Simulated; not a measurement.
**Si$_{16}$O$_{32}$F: single-point calculation (part 2 of 2)**

The same run, continued: Si$_{16}$O$_{32}$F (defect cell, 49 atoms in the cell); DFT PBE, scalar-relativistic, plane waves, PAW, spin-polarised; cutoff 420 eV, 2×2×2 k-mesh, Gaussian smearing of 0.05 eV, collinear spins. The structure derives from an entry of the Crystallography Open Database.

Output, continued:
```
  k-point 0 ↑: bands = ["-19.7601", "-17.7759", "-17.3590", "-17.3458", "-17.3277", "-17.2652", "-16.9120", "-16.8816", "-16.8540", "-16.8446", "-16.8238", "-16.7478", "-16.3870", "-16.3641", "-16.3255", "-16.2780", "-15.9067", "-15.8020", "-15.7681", "-15.7657", "-15.7410", "-15.7259", "-15.7191", "-15.7145", "-15.7021", "-15.6932", "-15.6896", "-15.6781", "-15.6621", "-15.6267", "-15.5845", "-15.5605", "-15.4749", "-7.4791", "-6.6830", "-6.5644", "-6.5205", "-6.4781", "-5.7008", "-5.6773",
      "-5.6191", "-5.6072", "-5.5053", "-5.4349", "-4.5317", "-4.4698", "-4.4322", "-4.3770", "-3.9685", "-3.9109", "-3.7871", "-3.7559", "-3.6763", "-3.6561", "-3.5988", "-3.5639", "-3.5023", "-3.4756", "-3.4363", "-3.3392", "-3.3068", "-3.2959", "-3.2691", "-3.2025", "-3.1532", "-1.9273", "-1.8421", "-1.6276", "-1.4769", "-1.4585", "-1.4129", "-1.4030", "-1.3550", "-1.2642", "-1.2329", "-1.2182", "-1.1010", "-1.0514", "-1.0308", "-0.9857",
      "-0.8996", "-0.8713", "-0.8115", "-0.7652", "-0.7454", "-0.6989", "-0.6620", "-0.6143", "-0.5966", "-0.5761", "-0.5146", "-0.4538", "-0.3079", "-0.2805", "-0.2526", "-0.1749", "-0.1359", "-0.1188", "-0.0729", "-0.0428", "-0.0060", "0.0214", "0.0362", "0.1071", "0.1536", "0.1761", "0.2620", "0.3813", "0.4499", "0.4896", "0.5653", "0.5891", "0.6163", "0.6462", "0.6702", "0.7130", "0.8927", "0.9421", "0.9795", "0.9841",
      "0.9973", "1.0286", "1.0503", "1.0866", "1.1280", "1.1542", "1.1705", "1.1988", "1.2279", "1.3053", "1.4251", "1.5094", "7.3349", "9.5823", "9.6304", "9.6367", "9.7434", "10.1606", "10.2992", "10.3993", "10.4699", "10.5054", "10.5545", "10.6334", "10.6883", "10.7169", "10.7642", "10.8388", "10.9672", "11.0158", "11.1737", "11.2330", "11.2766", "11.3174", "11.3739", "11.4306", "11.4476", "11.5257", "11.5554", "11.6842",
      "11.7599", "11.8958", "12.0216", "12.2606", "12.3406", "12.3988", "12.4404", "12.5480", "12.6197", "12.6817", "12.7402", "12.7688", "12.8261", "12.8852", "12.9015", "12.9308", "13.0060", "13.0685", "13.0867", "13.1797", "13.2397", "13.3160"]
  k-point 1 ↑: bands = ["-19.7598", "-17.5776", "-17.5115", "-17.3614", "-17.3398", "-17.3247", "-17.2558", "-16.8583", "-16.8426", "-16.8245", "-16.7793", "-16.3643", "-16.3441", "-16.3064", "-16.2879", "-16.1084", "-16.0961", "-15.8841", "-15.8049", "-15.7783", "-15.7660", "-15.7456", "-15.7336", "-15.7236", "-15.7144", "-15.6971", "-15.6955", "-15.6835", "-15.6654", "-15.6295", "-15.5844", "-15.5580", "-15.4764", "-6.9074", "-6.8286", "-6.6046", "-6.5425", "-6.4743", "-6.4405", "-5.6741",
      "-5.6640", "-5.6013", "-5.5638", "-4.6660", "-4.6419", "-4.5595", "-4.5064", "-4.2562", "-4.1612", "-3.8444", "-3.7902", "-3.7502", "-3.7272", "-3.7118", "-3.6727", "-3.6389", "-3.5432", "-3.4746", "-3.4004", "-3.3584", "-3.3302", "-3.3153", "-3.2813", "-3.1804", "-3.1216", "-1.9645", "-1.8817", "-1.6898", "-1.5044", "-1.4640", "-1.3934", "-1.3659", "-1.3150", "-1.2751", "-1.2115", "-1.1932", "-1.0141", "-0.9593", "-0.9376", "-0.9155",
      "-0.8897", "-0.8013", "-0.7631", "-0.6865", "-0.6576", "-0.6130", "-0.5883", "-0.5820", "-0.5354", "-0.4854", "-0.4332", "-0.4113", "-0.3284", "-0.2991", "-0.2944", "-0.2825", "-0.2761", "-0.2296", "-0.2001", "-0.0551", "0.0085", "0.1410", "0.2013", "0.2601", "0.3457", "0.3645", "0.3893", "0.4164", "0.4473", "0.4615", "0.4688", "0.4962", "0.5012", "0.5499", "0.6188", "0.6504", "0.7478", "0.8121", "0.8626", "0.8880",
      "0.9382", "0.9561", "1.0324", "1.0675", "1.1198", "1.1690", "1.1885", "1.2042", "1.2383", "1.2850", "1.3416", "1.4338", "8.4324", "8.5201", "9.4007", "9.4130", "9.4505", "9.5359", "10.3943", "10.4744", "10.5583", "10.5893", "10.5946", "10.7397", "10.7606", "10.8258", "10.8477", "10.9793", "11.1796", "11.2283", "11.2985", "11.3277", "11.3968", "11.4583", "11.5024", "11.5365", "11.6200", "11.6485", "11.7628", "11.8202",
      "11.8610", "11.9066", "12.0077", "12.0391", "12.1472", "12.1925", "12.2540", "12.2868", "12.3501", "12.4030", "12.5228", "12.5465", "12.7346", "12.8704", "12.8924", "12.9661", "13.0303", "13.0914", "13.2199", "13.2798", "13.3153", "13.3676"]
  k-point 2 ↑: bands = ["-19.7599", "-17.6148", "-17.5874", "-17.2629", "-17.2131", "-17.2016", "-17.1742", "-17.1653", "-17.1003", "-16.5545", "-16.5233", "-16.4787", "-16.4638", "-16.4549", "-16.3906", "-16.0255", "-15.9804", "-15.8610", "-15.8024", "-15.7654", "-15.7557", "-15.7430", "-15.7343", "-15.7273", "-15.7109", "-15.7005", "-15.6897", "-15.6784", "-15.6716", "-15.6274", "-15.6234", "-15.5670", "-15.4691", "-7.1389", "-7.0578", "-6.3335", "-6.3016", "-6.2761", "-6.2093", "-6.2014",
      "-6.0704", "-5.0280", "-4.9787", "-4.9163", "-4.8906", "-4.7832", "-4.7682", "-4.1685", "-4.1400", "-3.8472", "-3.8299", "-3.7127", "-3.6013", "-3.5761", "-3.5573", "-3.5225", "-3.4769", "-3.4644", "-3.4438", "-3.4072", "-3.3684", "-3.3352", "-3.3011", "-3.2214", "-3.1848", "-1.9405", "-1.8168", "-1.6672", "-1.5067", "-1.4748", "-1.4422", "-1.3826", "-1.3100", "-1.2805", "-1.1975", "-1.1549", "-1.1003", "-1.0386", "-0.9647", "-0.9502",
      "-0.9035", "-0.8522", "-0.8146", "-0.7726", "-0.7309", "-0.6968", "-0.6483", "-0.6279", "-0.5789", "-0.5252", "-0.4255", "-0.3744", "-0.3322", "-0.2939", "-0.2531", "-0.1819", "-0.1454", "-0.1030", "-0.0634", "-0.0243", "0.0019", "0.0676", "0.1381", "0.1804", "0.2420", "0.2612", "0.2982", "0.3431", "0.3862", "0.4055", "0.4626", "0.4918", "0.5410", "0.5719", "0.6302", "0.6565", "0.8903", "0.9048", "0.9203", "0.9653",
      "1.0163", "1.0526", "1.0666", "1.0964", "1.1059", "1.1501", "1.1697", "1.2087", "1.2305", "1.2605", "1.3995", "1.5182", "8.2360", "8.3261", "9.7827", "9.8133", "9.8607", "9.8871", "9.9273", "9.9703", "10.5335", "10.6763", "10.7257", "10.7684", "10.8062", "10.8783", "10.9545", "10.9849", "11.0054", "11.0887", "11.1739", "11.1885", "11.2813", "11.3307", "11.3816", "11.4240", "11.4766", "11.5332", "11.5755", "11.5862",
      "11.8008", "11.8454", "11.8923", "12.0532", "12.1068", "12.3532", "12.3809", "12.4252", "12.4866", "12.6232", "12.6745", "12.7284", "12.7835", "12.8833", "12.9317", "13.0063", "13.1194", "13.1560", "13.2421", "13.3297", "13.3567", "13.3804"]
  k-point 7 ↓: bands = ["-19.6458", "-17.5152", "-17.4774", "-17.3398", "-17.3296", "-17.3136", "-17.1752", "-16.8626", "-16.8496", "-16.7955", "-16.7189", "-16.3083", "-16.2856", "-16.2672", "-16.2322", "-16.0255", "-15.9842", "-15.7864", "-15.7575", "-15.7552", "-15.7402", "-15.7215", "-15.7192", "-15.7051", "-15.7017", "-15.6960", "-15.6929", "-15.6822", "-15.6558", "-15.6471", "-15.6174", "-15.5378", "-15.1029", "-6.9315", "-6.8828", "-6.5857", "-6.5464", "-6.4663", "-6.4275", "-5.5765",
      "-5.5633", "-5.5129", "-5.4507", "-4.6639", "-4.6137", "-4.5957", "-4.5659", "-4.4749", "-4.3494", "-3.7181", "-3.6869", "-3.6604", "-3.6099", "-3.5643", "-3.5275", "-3.4819", "-3.4725", "-3.4600", "-3.4430", "-3.4319", "-3.3803", "-3.3302", "-3.2909", "-3.1986", "-3.0732", "-1.8757", "-1.6426", "-1.5800", "-1.3774", "-1.3561", "-1.3547", "-1.3094", "-1.2886", "-1.2799", "-1.2070", "-1.1820", "-1.1209", "-1.1151", "-1.0206", "-0.9815",
      "-0.8856", "-0.8294", "-0.7511", "-0.7315", "-0.6989", "-0.6588", "-0.6049", "-0.5560", "-0.5270", "-0.4955", "-0.4438", "-0.3652", "-0.2789", "-0.2356", "-0.1613", "-0.0795", "-0.0155", "0.0257", "0.0504", "0.0885", "0.0986", "0.1226", "0.1297", "0.2087", "0.2371", "0.2742", "0.3001", "0.3288", "0.3593", "0.3917", "0.4323", "0.4706", "0.5282", "0.6358", "0.7042", "0.7948", "0.9470", "0.9899", "1.0155", "1.0305",
      "1.0379", "1.0815", "1.0930", "1.1480", "1.1613", "1.2001", "1.2125", "1.2232", "1.2752", "1.4695", "1.5236", "2.0269", "8.5991", "8.6797", "9.3120", "9.3438", "9.4104", "9.5116", "10.5949", "10.6286", "10.6448", "10.6833", "10.8220", "10.8869", "10.9306", "10.9877", "11.0203", "11.0488", "11.0900", "11.1166", "11.1365", "11.1851", "11.1934", "11.2321", "11.2520", "11.2840", "11.3373", "11.4065", "11.5358", "11.5719",
      "11.7195", "11.8854", "11.9033", "12.0874", "12.2172", "12.2972", "12.4106", "12.4248", "12.5438", "12.6119", "12.6517", "12.6651", "12.7290", "12.7609", "12.8251", "12.8480", "12.9682", "13.0462", "13.1173", "13.2717", "13.4865", "13.5354"]
--- Löwdin populations: 49 sites ---
  site symbol       q [e]    m [muB]
     0     Si      2.2017    -0.0000
     1     Si      2.2098    -0.0034
     2     Si      2.1997    -0.0000
     3     Si      2.1986    -0.0001
     4     Si      2.2012    -0.0091
     5     Si      2.2056    -0.0055
     6     Si      2.2105    -0.0005
     7     Si      2.2074    -0.0001
     8     Si      2.1971    -0.0007
     9     Si      2.2092    -0.0165
    10     Si      2.2077    -0.0003
    11     Si      2.1957    -0.0009
    12     Si      2.1972    -0.0004
    13     Si      2.2048    -0.0001
    14     Si      2.2022    -0.0002
    15     Si      2.2023    -0.0000
    16      O      6.7826     0.0009
    17      O      6.7820     0.0022
    18      O      6.7791     0.0114
    19      O      6.7769     0.0336
    20      O      6.7804     0.0026
    21      O      6.7858     0.0001
    22      O      6.7830     0.0031
    23      O      6.7870     0.0001
    24      O      6.7793     0.0042
    25      O      6.6894     0.1955
    26      O      6.7844     0.0001
    27      O      6.7860     0.0005
    28      O      6.7824     0.0075
    29      O      6.7793     0.0023
    30      O      6.7865     0.0006
    31      O      6.7861     0.0001
    32      O      6.7736     0.0371
    33      O      6.6856     0.2124
    34      O      6.7833     0.0020
    35      O      6.7839     0.0031
    36      O      6.7869     0.0004
    37      O      6.7854     0.0022
    38      O      6.7867     0.0003
    39      O      6.7861     0.0005
    40      O      6.7758     0.0273
    41      O      6.6127     0.3971
    42      O      6.7827     0.0004
    43      O      6.7816     0.0071
    44      O      6.7781     0.0175
    45      O      6.7854     0.0010
    46      O      6.7865     0.0002
    47      O      6.7863     0.0002
    48      F      7.4671     0.0703
  spilling = 0.013656 (of n_electrons = 263.000000)
--- Bader charges: 49 sites ---
  site symbol  charge [e]  shift [e]    m [muB]
     0     Si      3.2891     0.0109     0.0000
     1     Si      3.2823     0.0107    -0.0002
     2     Si      3.2907     0.0108     0.0000
     3     Si      3.2929     0.0105     0.0000
     4     Si      3.2876     0.0105    -0.0015
     5     Si      3.2862     0.0109    -0.0006
     6     Si      3.2869     0.0109    -0.0001
     7     Si      3.2845     0.0109     0.0000
     8     Si      3.2937     0.0108     0.0003
     9     Si      3.3050     0.0109    -0.0049
    10     Si      3.2837     0.0110     0.0000
    11     Si      3.2928     0.0105    -0.0002
    12     Si      3.2929     0.0105     0.0000
    13     Si      3.2886     0.0106     0.0000
    14     Si      3.2897     0.0109     0.0001
    15     Si      3.2888     0.0109     0.0000
    16      O     -1.6417     0.0055     0.0008
    17      O     -1.6319     0.0054     0.0011
    18      O     -1.6322     0.0055     0.0109
    19      O     -1.6241     0.0054     0.0320
    20      O     -1.6390     0.0048     0.0024
    21      O     -1.6459     0.0051     0.0001
    22      O     -1.6404     0.0054     0.0026
    23      O     -1.6441     0.0054     0.0001
    24      O     -1.6361     0.0055     0.0040
    25      O     -1.4818     0.0051     0.1892
    26      O     -1.6427     0.0054     0.0000
    27      O     -1.6447     0.0054     0.0004
    28      O     -1.6388     0.0054     0.0066
    29      O     -1.6399     0.0055     0.0017
    30      O     -1.6444     0.0054     0.0006
    31      O     -1.6442     0.0054     0.0001
    32      O     -1.6226     0.0050     0.0363
    33      O     -1.4742     0.0048     0.2046
    34      O     -1.6417     0.0055     0.0018
    35      O     -1.6388     0.0055     0.0029
    36      O     -1.6442     0.0054     0.0003
    37      O     -1.6437     0.0055     0.0019
    38      O     -1.6442     0.0054     0.0002
    39      O     -1.6438     0.0054     0.0004
    40      O     -1.6304     0.0053     0.0262
    41      O     -1.3235     0.0046     0.3866
    42      O     -1.6412     0.0055     0.0003
    43      O     -1.6392     0.0050     0.0067
    44      O     -1.6331     0.0054     0.0169
    45      O     -1.6421     0.0055     0.0010
    46      O     -1.6447     0.0054     0.0002
    47      O     -1.6428     0.0055     0.0002
    48      F     -0.8133     0.0019     0.0683
  estimated error of the sums over rays = 6.0e-4 e
```

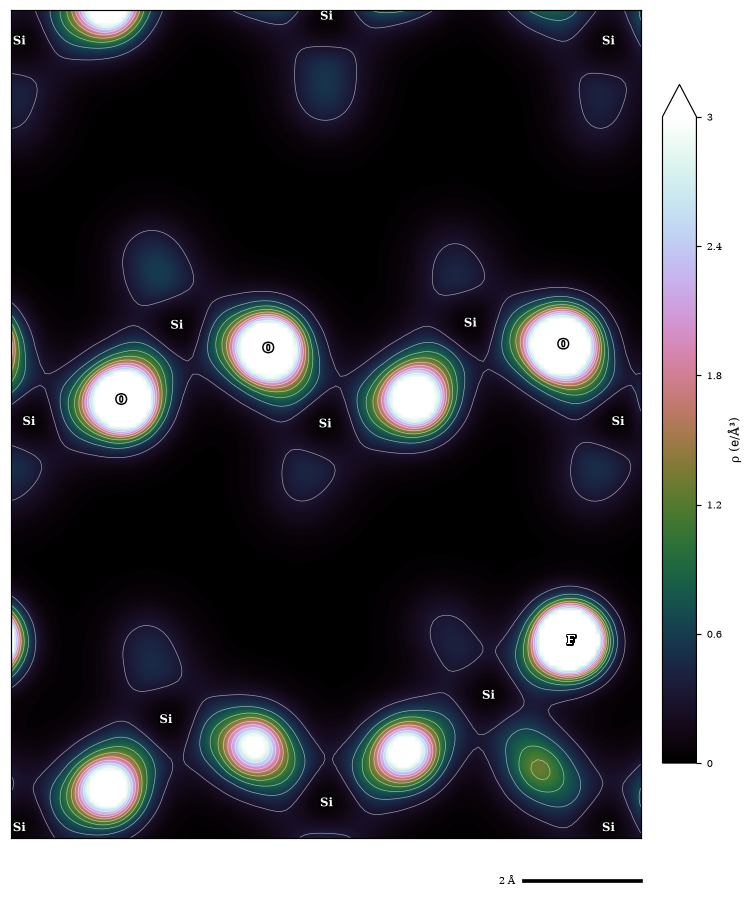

Figure 1. Valence charge density (pseudo) on the (110) plane of the calculation cell. Atoms in the plane: Si, O and F. Si–O (1.63 Å): ρ is about 1.2 e/Å³ halfway. Si–F (1.68 Å): the density is about 1 e/Å³ at the midpoint. The density dies away to nearly zero in the voids. In a PAW calculation such maps are meaningful between the atoms, not at the nuclei.

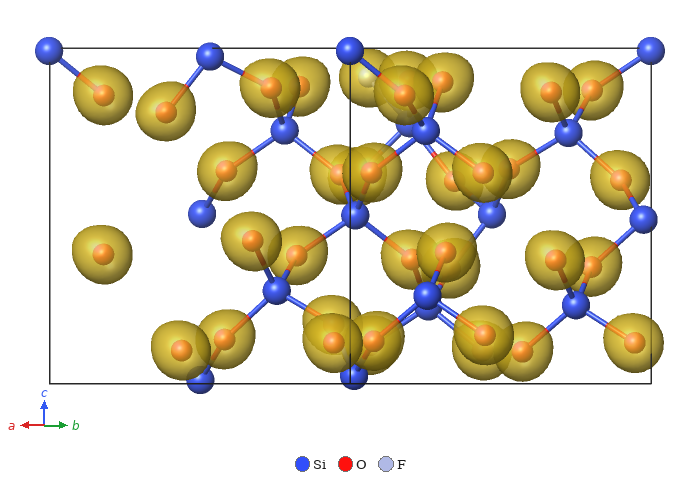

Figure 2. Isosurface of the valence pseudo-density at 1.5 e/Å³ (yellow), seen along [110]. Sticks mark near contacts. The outline is the calculation cell. At this value the density breaks into separate islands; it holds about 50 % of the electrons treated as valence. It is pinched off along the Si–O (1.61 Å), Si–F (1.68 Å), Si–O (1.67 Å) and Si–O (1.77 Å) contacts. On the grid the lowest density along these lines, outside the cores, is 1 e/Å³ (Si–O, 1.61 Å), 0.79 e/Å³ (Si–F, 1.68 Å), 0.89 e/Å³ (Si–O, 1.67 Å) and 0.63 e/Å³ (Si–O, 1.77 Å).

The run behind this (49 atoms in its input) took 1.7 min on 4 threads of AMD EPYC 9R45 (Zen 5), with a peak memory of 3.5 GiB. Launch command: `dft run input.yaml --threads 4 --pin off --max-ram 10240MiB --backend cpu --events-out ev --progress --plain --runs-dir out`. The host was shared with other jobs. The program was a development build.
